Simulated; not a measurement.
**Run report: Al, geometry relaxation (part 2 of 2)**

Al (slab, 12 atoms in the cell); DFT PBEsol, scalar-relativistic, plane waves, PAW, no spin polarisation; cutoff 420 eV, 12×5×1 k-mesh, Gaussian smearing of 0.1 eV. The structure derives from an entry of the Crystallography Open Database. The input holds or restrains some coordinates. It belongs to a series of runs on one base structure; here: upper atoms moved at random (sigma 0.25 Å), then relaxed.

Geometry of the input (Å; fractional positions):
```
2.8394  0.0000  0.0000
0.0000  8.0311  0.0000
0.0000  0.0000  22.0986
Al 0.5000  0.2500  0.3394
Al 0.5000  0.7500  0.3394
Al 0.0000  0.5000  0.4036
Al 0.0000  0.0000  0.4036
Al 0.4880  0.7522  0.4708
Al 0.4970  0.2477  0.4680
Al -0.0111  -0.0010  0.5306
Al 0.0081  0.4985  0.5321
Al 0.4502  0.2658  0.5763
Al 0.4572  0.7479  0.5976
Al 0.0446  0.5091  0.6685
Al -0.0170  -0.0260  0.6671
```

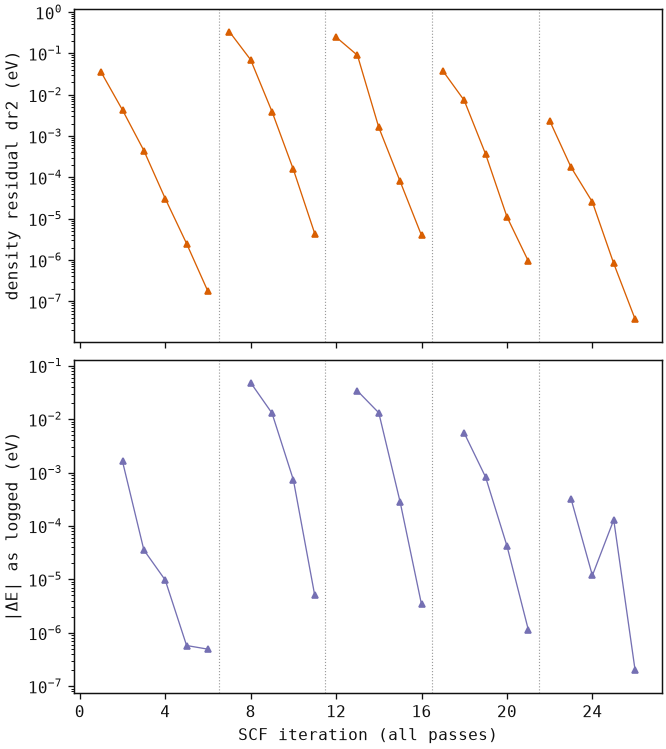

Fig. 1: Convergence of the self-consistent field: density residual dr2 and size of the energy change against the SCF iteration. The dotted lines part the SCF passes of the relaxation: geometry steps, rejected trials and re-solves on a re-selected basis. The 5 passes take 5 to 6 iterations each, 26 in all.

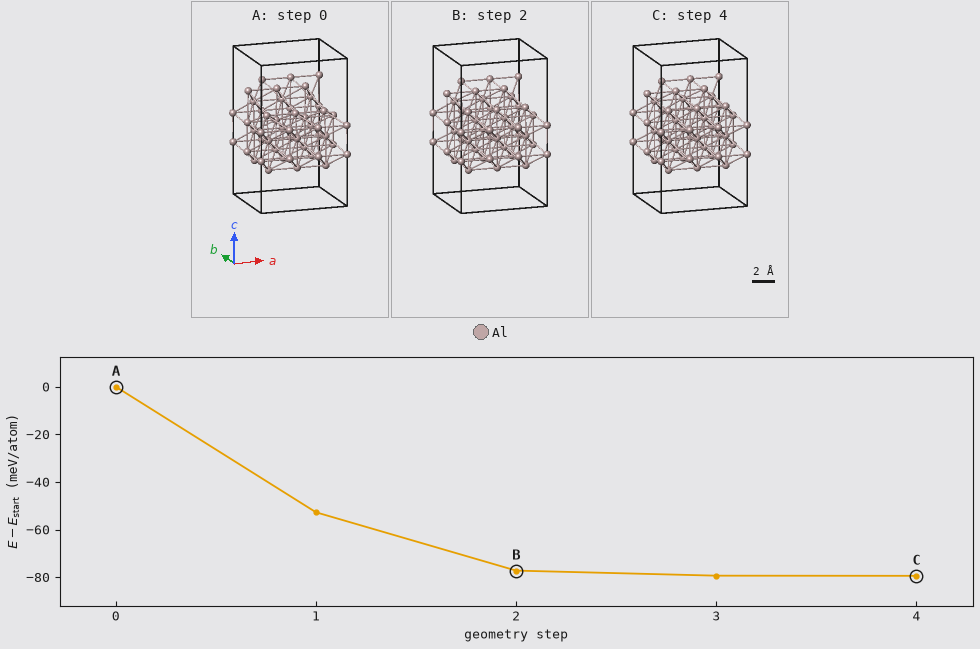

Fig. 2: Frames of the restrained relaxation (ball-and-stick view of the 3 × 1 repeat of the cell, with the vacuum cut short, seen slightly off an axis) above the curves, on which the letters mark them (the first geometry is step 0 here and step 1 in the log).

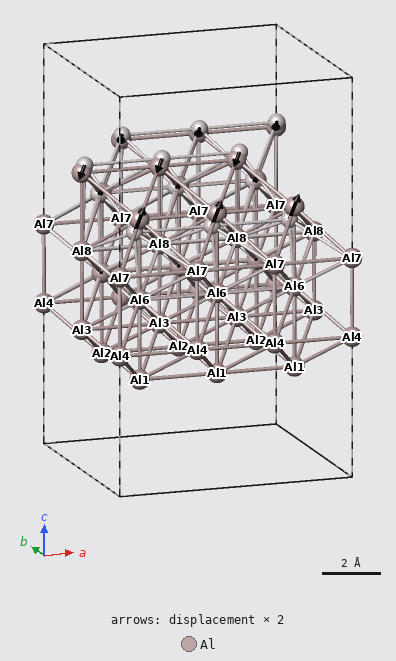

Fig. 3: Start (faint) and end (solid) with the displacements as black arrows, magnified 2 times (ball-and-stick view of the 3 × 1 repeat of the cell, with the vacuum cut short, seen slightly off an axis). After 4 geometry steps the energy has fallen by 79.4 meV per atom. Largest force component left free by the constraints: 2.9 eV/Å at the start, 0.0024 eV/Å at the end. Al9 moves most: 0.51 Å. The lattice vectors keep their values. Distances before and after: Al9–Al12 3.437 → 2.787 Å, Al9–Al11 3.288 → 2.787 Å, Al6–Al9 2.403 → 2.856 Å, Al8–Al9 2.454 → 2.868 Å. Among the angles that change: Al9–Al11–Al10 105.8° → 123.8°, Al8–Al11–Al9 47.7° → 61.9°, Al9–Al11–Al11 67.8° → 59.4°. (Atoms are counted from 1 in the order of the input.)

```
SCF converged after 5 iterations
Free energy (F): -6291.193963 eV
Harris-Foulkes:  -6291.193963 eV  (|F-HF|=4.99e-9)
Internal energy: -6291.170192 eV  (E = F + TS)
E sigma→0 (E₀):  -6291.182077 eV
Entropy (-TS):   -0.023771 eV (-1.981 meV/atom)
Fermi energy:    0.770441 eV
Dipole field:    D = 0.000117 V/Å  (p = 0.000326 e·Å, saw-weighted, corrected)
Work function:   Φ+ = 3.9676 eV   Φ− = 3.9702 eV
Levels:          The Fermi level and band energies are counted from a zero that moves with the ramp; work functions are not
--- Per-component energies (eV) ---
  E_band       = -124.921911
  E_kinetic    = 263.243691
  E_local      = -6962.237869  (includes V_loc(G=0)·N_el)
  E_nonlocal   = 126.605436
  E_hartree    = 3415.509568
  E_xc         = -465.537439
  E_vxc        = -340.244349  (∫ρ·V_xc dr)
  E_paw        = -5456.357140  (= ΣΔE_a)
  E_vpaw       = -43.304225  (= ΣTr[D̂ρ^β])
  E_aug_tail   = -0.000029  (compensation charges beyond the density's cutoff)
  E_efield     = 0.000000  (sawtooth field / dipole correction)
  E_vefield    = 0.000388  (∫n·V_field dr)
  E_ewald      = 2787.373924
  E_core_change = 0.229668  (= ΣΔE_core)
  E_smearing   = -0.023771  (= −TS)
  E_closure    = -0.000000  (closes the sum)
  Σ components = -6291.193963   (vs F -6291.193963, Δ=0.00e0)
--- Forces (eV/Å), atoms counted from 1 ---
  atom   1  Al    -0.00029950    -0.00006690     0.21965796
  atom   2  Al    -0.00024186    -0.00010132     0.22093072
  atom   3  Al    -0.00205824     0.00064992    -0.22195442
  atom   4  Al    -0.00208443    -0.00099203    -0.22228575
  atom   5  Al     0.00005039     0.00003778     0.00030002
  atom   6  Al     0.00037748     0.00095603     0.00111789
  atom   7  Al     0.00129238     0.00139869     0.00075947
  atom   8  Al     0.00006981    -0.00010537    -0.00047850
  atom   9  Al     0.00138071    -0.00107049     0.00244004
  atom  10  Al     0.00009817     0.00011318    -0.00055038
  atom  11  Al     0.00067569     0.00145157     0.00074549
  atom  12  Al     0.00074150    -0.00227049    -0.00065403
  max |Σ_I F_I| component: 2.85e-5 eV/Å
--- Band table (eV; the first three rows and the last of 31) ---
  k-point 0: bands = ["-10.1317", "-8.8561", "-7.9013", "-7.8444", "-6.8832", "-6.6531", "-6.6068", "-4.6730", "-4.6189", "-4.4064", "-2.2573", "-2.2181", "-1.9200", "-1.8743", "-0.6942", "-0.4553", "0.4517", "0.4669", "0.4957", "0.8552", "1.1727", "2.9893", "3.0635", "3.1700", "3.1795", "3.7327", "4.6108", "4.6449", "5.4115", "5.4142"]
  k-point 1: bands = ["-10.0404", "-8.7661", "-8.6793", "-7.4418", "-6.8621", "-6.7962", "-5.8398", "-5.2335", "-4.3322", "-3.8229", "-2.9542", "-2.8235", "-1.9468", "-1.6255", "-1.5781", "0.0073", "0.0701", "0.7830", "0.8060", "1.0199", "2.0276", "2.6992", "2.7828", "3.2125", "3.7556", "4.0533", "4.7030", "4.8088", "4.8894", "5.5481"]
  k-point 2: bands = ["-9.7668", "-9.3123", "-8.4966", "-8.0501", "-6.5376", "-6.1227", "-5.7289", "-4.4749", "-4.4230", "-4.0021", "-3.7027", "-3.1601", "-2.4091", "-1.6165", "-1.3997", "-1.2303", "0.4237", "0.9104", "1.1220", "1.4667", "2.6929", "3.1648", "3.3274", "3.6984", "3.9673", "4.1707", "4.7850", "4.9808", "5.0797", "5.2201"]
  k-point 30: bands = ["-5.2975", "-5.2693", "-4.8578", "-4.8308", "-4.0725", "-4.0434", "-3.6422", "-3.6148", "-2.1556", "-2.1335", "-1.7740", "-1.7553", "-1.3611", "-1.3270", "-0.1255", "-0.1079", "-0.1054", "-0.0492", "0.4591", "0.4612", "0.7920", "0.8106", "1.1243", "1.1773", "1.9120", "1.9393", "2.7614", "2.7936", "2.9618", "2.9758"]
--- Relaxed structure (5 steps of the walk, 5 accepted, 0 SCFs on fresh bases) ---
  F+E_penalty+E_count = -6291.19396304 eV   max|allowed force component| = 2.440e-3 eV/Å
  atoms:
    - { symbol: Al, position: [0.5, 0.25, 0.3393885145] }
    - { symbol: Al, position: [0.5, 0.75, 0.3393885145] }
    - { symbol: Al, position: [0.0, 0.5, 0.40363310869999997] }
    - { symbol: Al, position: [0.0, 0.0, 0.40363310869999997] }
    - { symbol: Al, position: [0.49934293799136364, 0.7499992338885685, 0.4687882302638852] }
    - { symbol: Al, position: [0.4992867229163005, 0.2499776505765207, 0.46875048128349367] }
    - { symbol: Al, position: [-0.0013142905512340593, -0.00013675197059698042, 0.5311339921909763] }
    - { symbol: Al, position: [-0.0010885462296013827, 0.5001498405298326, 0.5311342910932253] }
    - { symbol: Al, position: [0.4982314881565964, 0.25007462235919475, 0.5980078667357837] }
    - { symbol: Al, position: [0.4984834114447884, 0.7500702983414468, 0.5982801069450551] }
    - { symbol: Al, position: [-0.001767011338590231, 0.49974814433135095, 0.6575618996330781] }
    - { symbol: Al, position: [-0.0017914106318031489, 0.0004396556942923923, 0.6575806523755103] }
```

Trajectory as extended XYZ (Å, eV, eV/Å), 5 frames, from step=1 to step=5
```
12
Lattice="2.8394 0.0000 0.0000 0.0000 8.0311 0.0000 0.0000 0.0000 22.0986" Properties=species:S:1:pos:R:3:forces:R:3 step=1 energy=-6290.24087
Al    1.4197    2.0078    7.5000    0.0023  -0.0108   0.2376
Al    1.4197    6.0233    7.5000    0.0033  -0.0112   0.2997
Al    0.0000    4.0156    8.9197   -0.0258   0.0869  -0.1289
Al    0.0000    0.0000    8.9197   -0.0329  -0.0333  -0.2356
Al    1.3856    6.0408   10.4047    0.0586  -0.1774  -0.3306
Al    1.4113    1.9893   10.3412    0.0822   0.0042  -1.6658
Al   -0.0316   -0.0077   11.7251   -0.1136  -0.1602   0.3645
Al    0.0231    4.0034   11.7577   -0.4553   1.2205  -0.4603
Al    1.2783    2.1350   12.7357    0.3765  -1.0252   2.8770
Al    1.2982    6.0066   13.2072    0.3024  -0.0071  -0.0629
Al    0.1267    4.0886   14.7722   -0.1546  -0.2170  -0.4697
Al   -0.0484   -0.2091   14.7430   -0.0430   0.3306  -0.4248
12
Lattice="2.8394 0.0000 0.0000 0.0000 8.0311 0.0000 0.0000 0.0000 22.0986" Properties=species:S:1:pos:R:3:forces:R:3 step=2 energy=-6290.87367
Al    1.4197    2.0078    7.5000    0.0008  -0.0086   0.2126
Al    1.4197    6.0233    7.5000    0.0035  -0.0015   0.2144
Al    0.0000    4.0156    8.9197   -0.0207   0.0021  -0.1433
Al    0.0000    0.0000    8.9197   -0.0278  -0.0090  -0.1707
Al    1.3947    6.0216   10.3547    0.0302  -0.0178  -0.0872
Al    1.4117    1.9931   10.3415    0.0181   0.0413  -0.5532
Al   -0.0414   -0.0297   11.7694   -0.0492  -0.0216  -0.0757
Al    0.0086    4.0355   11.7720   -0.2124   0.3572  -0.3335
Al    1.2979    2.0797   12.9176    0.2331  -0.4836   1.4322
Al    1.3489    6.0121   13.1842    0.1830  -0.0450   0.1197
Al    0.0879    4.0412   14.6597   -0.1416  -0.1774  -0.3251
Al   -0.0435   -0.1101   14.6222   -0.0169   0.3640  -0.2898
12
Lattice="2.8394 0.0000 0.0000 0.0000 8.0311 0.0000 0.0000 0.0000 22.0986" Properties=species:S:1:pos:R:3:forces:R:3 step=3 energy=-6291.16761
Al    1.4197    2.0078    7.5000   -0.0013   0.0004   0.2167
Al    1.4197    6.0233    7.5000   -0.0005  -0.0010   0.2051
Al    0.0000    4.0156    8.9197   -0.0024  -0.0210  -0.2079
Al    0.0000    0.0000    8.9197   -0.0036  -0.0100  -0.2197
Al    1.4165    6.0128   10.3488    0.0047   0.0182   0.0097
Al    1.4160    2.0028   10.3565    0.0064   0.0202  -0.1695
Al   -0.0164   -0.0225   11.7315   -0.0155  -0.0211  -0.0658
Al    0.0180    4.0260   11.7476   -0.0902   0.0776  -0.1114
Al    1.3734    2.0169   13.0918    0.0596  -0.0501   0.3835
Al    1.3831    6.0278   13.2098    0.0354  -0.0335   0.1340
Al   -0.0420    3.9789   14.5511    0.0060  -0.0073  -0.1108
Al   -0.0404    0.0432   14.5230    0.0014   0.0276  -0.0636
12
Lattice="2.8394 0.0000 0.0000 0.0000 8.0311 0.0000 0.0000 0.0000 22.0986" Properties=species:S:1:pos:R:3:forces:R:3 step=4 energy=-6291.19316
Al    1.4197    2.0078    7.5000   -0.0008  -0.0001   0.2123
Al    1.4197    6.0233    7.5000   -0.0004  -0.0002   0.2253
Al    0.0000    4.0156    8.9197   -0.0047   0.0047  -0.2332
Al    0.0000    0.0000    8.9197   -0.0053  -0.0122  -0.2361
Al    1.4157    6.0216   10.3619   -0.0013   0.0038  -0.0149
Al    1.4144    2.0060   10.3534    0.0019   0.0079  -0.0047
Al   -0.0105   -0.0061   11.7292    0.0063  -0.0014   0.0341
Al   -0.0061    4.0198   11.7309   -0.0019   0.0065   0.0290
Al    1.4072    2.0112   13.1928    0.0057  -0.0080   0.0216
Al    1.4101    6.0233   13.2328    0.0004   0.0025  -0.0081
Al   -0.0075    4.0001   14.5319   -0.0048   0.0082  -0.0166
Al   -0.0143    0.0200   14.5258    0.0050  -0.0118  -0.0087
12
Lattice="2.8394 0.0000 0.0000 0.0000 8.0311 0.0000 0.0000 0.0000 22.0986" Properties=species:S:1:pos:R:3:forces:R:3 step=5 energy=-6291.19396
Al    1.4197    2.0078    7.5000   -0.0003  -0.0001   0.2197
Al    1.4197    6.0233    7.5000   -0.0002  -0.0001   0.2209
Al    0.0000    4.0156    8.9197   -0.0021   0.0006  -0.2220
Al    0.0000    0.0000    8.9197   -0.0021  -0.0010  -0.2223
Al    1.4178    6.0233   10.3595    0.0001   0.0000   0.0003
Al    1.4177    2.0076   10.3587    0.0004   0.0010   0.0011
Al   -0.0037   -0.0011   11.7373    0.0013   0.0014   0.0008
Al   -0.0031    4.0168   11.7373    0.0001  -0.0001  -0.0005
Al    1.4147    2.0084   13.2151    0.0014  -0.0011   0.0024
Al    1.4154    6.0239   13.2211    0.0001   0.0001  -0.0006
Al   -0.0050    4.0135   14.5312    0.0007   0.0015   0.0007
Al   -0.0051    0.0035   14.5316    0.0007  -0.0023  -0.0007
```

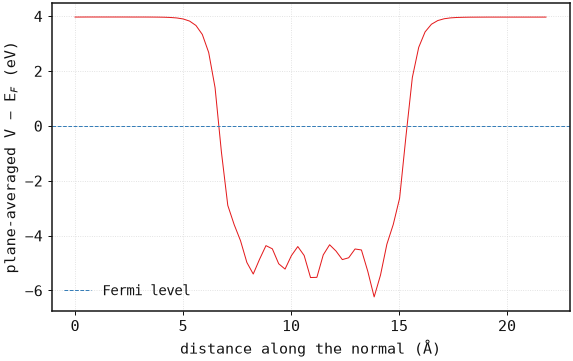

Fig. 4: Plane average of the electrostatic potential energy of an electron across the cell, from the Fermi level. The vacuum level lies 3.97 eV above the Fermi level.

Time and hardware: the PBEsol relaxation behind this (12 atoms in its input) took 1.8 min of wall time on 2 threads of Intel Xeon Platinum 8375C (Ice Lake), with a peak memory of 0.86 GiB. Command: `dft run input.yaml --threads 2 --pin off --max-ram 5120MiB --backend cpu --events-out ev --progress --plain --runs-dir out`. The host was shared with other jobs. The program was a development build.
